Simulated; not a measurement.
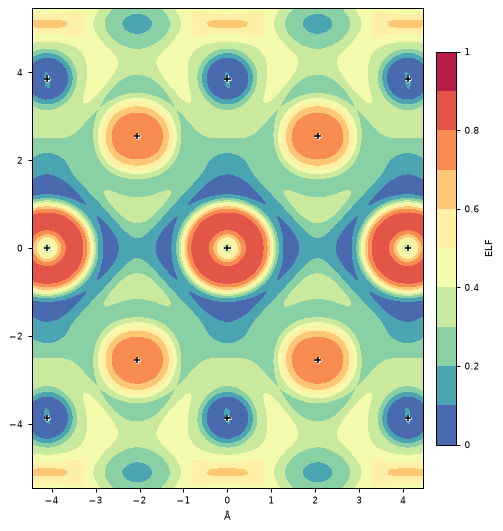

The electron localisation function on a plane through atoms (crosses mark nuclei in the plane).

Computed with DFT PBE, scalar-relativistic, plane waves, PAW.

Candidates:
A. TiO2, a = 3.78 Å, b = 3.78 Å, c = 9.51 Å, α = 90.00°, β = 90.00°, γ = 90.00°. Space group I4₁/amd; computed pressure about 5 GPa in this cell; computed without spin polarisation.
B. YGe2Rh2, a = 4.10 Å, b = 4.10 Å, c = 10.21 Å, α = 90.00°, β = 90.00°, γ = 90.00°. Space group I4/mmm; computed pressure about 5 GPa in this cell; computed without spin polarisation.
C. ZrAl3, a = 4.24 Å, b = 4.24 Å, c = 4.24 Å, α = 90.00°, β = 90.00°, γ = 90.00°. Space group Pm-3m; a structure from a database of computed crystals, not necessarily the ambient phase; changed on purpose from its base cell (volume × 1.10); computed pressure about −8 GPa in this cell; computed without spin polarisation.

> Which candidate gave the map?

Candidate B: YGe2Rh2 on the (100) plane of the conventional cell, which holds Y, Ge and Rh. Ge–Rh (2.43 Å): the ELF is about 0.35 at the midpoint. Y–Rh (3.27 Å): the ELF is about 0.20 at the midpoint (no shared electron pair shows on this line).

Wall times: PBE single point (2 runs, 4 to 5 atoms), 8.5 to 40 s each on 1 to 2 threads (processor not recorded); PBE relaxation (6 atoms), 46 s on 2 threads of AMD EPYC 7R43 (Zen 3). This isn't a like-for-like benchmark. Some hosts were shared with other jobs. The program was a development build.
